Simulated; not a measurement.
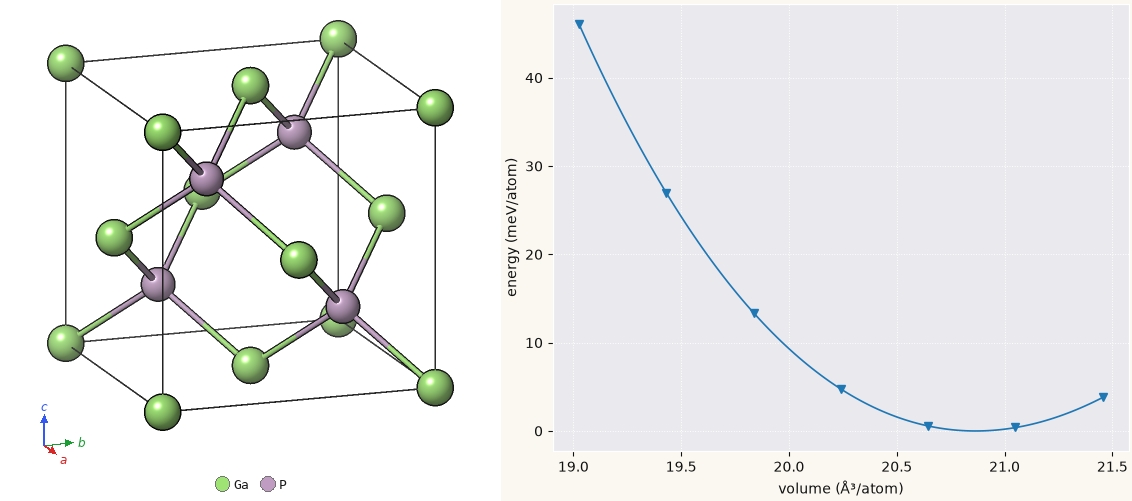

The picture above shows the energy against volume for GaP, space group F-43m (No. 216). The conventional cell is drawn beside the plot.

Starting cell:
```
Ga P
1.0
     0.00000    2.72525    2.72525
     2.72525    0.00000    2.72525
     2.72525    2.72525    0.00000
Ga P
1 1
Direct
  0.00000 0.00000 0.00000
  0.75000 0.75000 0.75000
```

How it was computed, with an electronic-structure code: plane-wave DFT, no spin polarisation; energies at scaled volumes of the given cell, shape and fractions fixed, counted from the fit's minimum, third-order Birch-Murnaghan fit. Level: PBE.

- k mesh: 8×8×8
- occupations: Fermi–Dirac
- smearing width: 0.05 eV
- potentials: built-in PAW
- wave cutoff: 420 eV
- density cutoff: 1680 eV

This calculation gives: equilibrium volume 20.87 Å³/atom and bulk modulus 76.9 GPa.

Now Ga is replaced by B on all its sites, which gives BP in the same structure. The second calculation uses k mesh 10×10×10. Predict the effect.

The equilibrium volume falls from 20.87 to 11.76 Å³/atom (−44 %) and the bulk modulus rises from 76.9 to 161.9 GPa (+111 %).

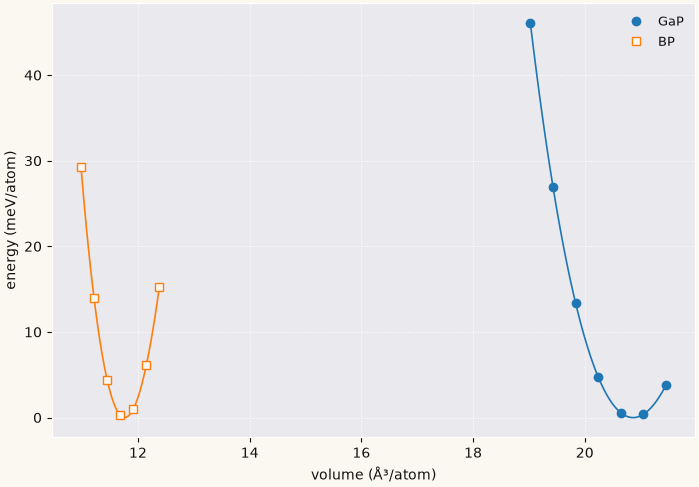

The two results together.

V0 and the bulk modulus come from third-order Birch–Murnaghan fits.

Timing: two timed runs behind this (PBE equation of state; inputs of 2 atoms) took 11 s of wall time each, on one thread of Intel Xeon at 2.3 GHz. The hosts were shared, and the program was a development build.
